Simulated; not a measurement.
System: K2NiF6.

Space group Fm-3m; computed without spin polarisation. The cell comes from a database of computed structures, not from a measurement.

```cif
data_structure
_symmetry_space_group_name_H-M 'P 1'
_symmetry_Int_Tables_number 1
_cell_length_a 8.0026
_cell_length_b 8.0026
_cell_length_c 8.0026
_cell_angle_alpha 90.000
_cell_angle_beta 90.000
_cell_angle_gamma 90.000
_cell_volume 512.50
loop_
_atom_site_label
_atom_site_type_symbol
_atom_site_fract_x
_atom_site_fract_y
_atom_site_fract_z
_atom_site_occupancy
K1 K 0.25000 0.25000 0.25000 1
K2 K 0.75000 0.75000 0.25000 1
K3 K 0.75000 0.25000 0.75000 1
K4 K 0.25000 0.75000 0.75000 1
K5 K 0.75000 0.25000 0.25000 1
K6 K 0.25000 0.75000 0.25000 1
K7 K 0.25000 0.25000 0.75000 1
K8 K 0.75000 0.75000 0.75000 1
Ni1 Ni 0.00000 0.00000 0.00000 1
Ni2 Ni 0.50000 0.50000 0.00000 1
Ni3 Ni 0.50000 0.00000 0.50000 1
Ni4 Ni 0.00000 0.50000 0.50000 1
F1 F 0.50000 0.27718 0.00000 1
F2 F 0.00000 0.77718 0.00000 1
F3 F 0.00000 0.27718 0.50000 1
F4 F 0.50000 0.77718 0.50000 1
F5 F 0.00000 0.00000 0.22282 1
F6 F 0.50000 0.50000 0.22282 1
F7 F 0.50000 0.00000 0.72282 1
F8 F 0.00000 0.50000 0.72282 1
F9 F 0.50000 0.00000 0.27718 1
F10 F 0.00000 0.50000 0.27718 1
F11 F 0.00000 0.00000 0.77718 1
F12 F 0.50000 0.50000 0.77718 1
F13 F 0.00000 0.22282 0.00000 1
F14 F 0.50000 0.72282 0.00000 1
F15 F 0.50000 0.22282 0.50000 1
F16 F 0.00000 0.72282 0.50000 1
F17 F 0.77718 0.00000 0.00000 1
F18 F 0.27718 0.50000 0.00000 1
F19 F 0.27718 0.00000 0.50000 1
F20 F 0.77718 0.50000 0.50000 1
F21 F 0.22282 0.00000 0.00000 1
F22 F 0.72282 0.50000 0.00000 1
F23 F 0.72282 0.00000 0.50000 1
F24 F 0.22282 0.50000 0.50000 1
```

Method: DFT r2SCAN, scalar-relativistic, plane waves, PAW.

Q: What makes up the frontier states of this crystal?

A: It is gapped, with a Kohn–Sham gap of 2.5 eV on the k-point mesh.
The top of the valence band: F 2p (70 %) and Ni 3d (30 %) by Löwdin projection on a minimal orbital set; in space F about 70 %, Ni about 30 % and K little.
The bottom of the conduction band: Ni 3d (50 %) and F 2p (50 %) by Löwdin projection on a minimal orbital set; in space Ni about 50 %, F about 45 % and K little.

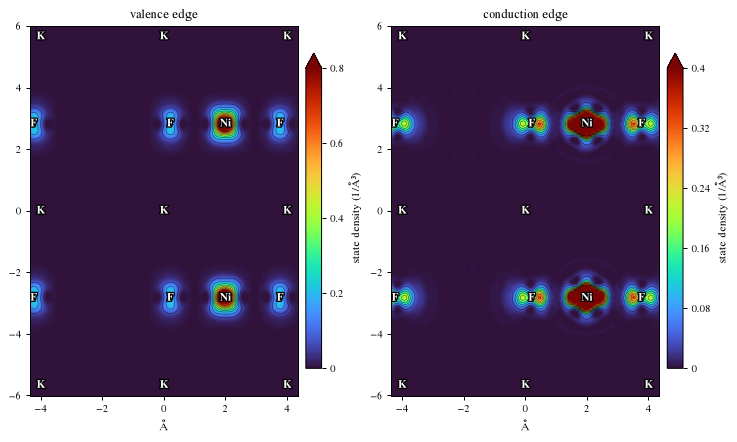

Computed densities of these states (windows −0.6 to 0.0 eV and +2.5 to +3.1 eV about the valence-band maximum) on the (011) plane of the conventional cell.

Core electrons are frozen (PAW), so the fields are smoothed inside the atomic spheres.

Of two timed runs behind this (inputs of 9 atoms), the shorter took 10 s of wall time and the longer 53 s, on 2 threads of Arm Neoverse N1. Launch command: `dft run input.yaml --threads 2 --pin off --max-ram 4096MiB --backend cpu --events-out ev --progress --plain --runs-dir out`. The hosts were shared with other jobs. The program was a development build.
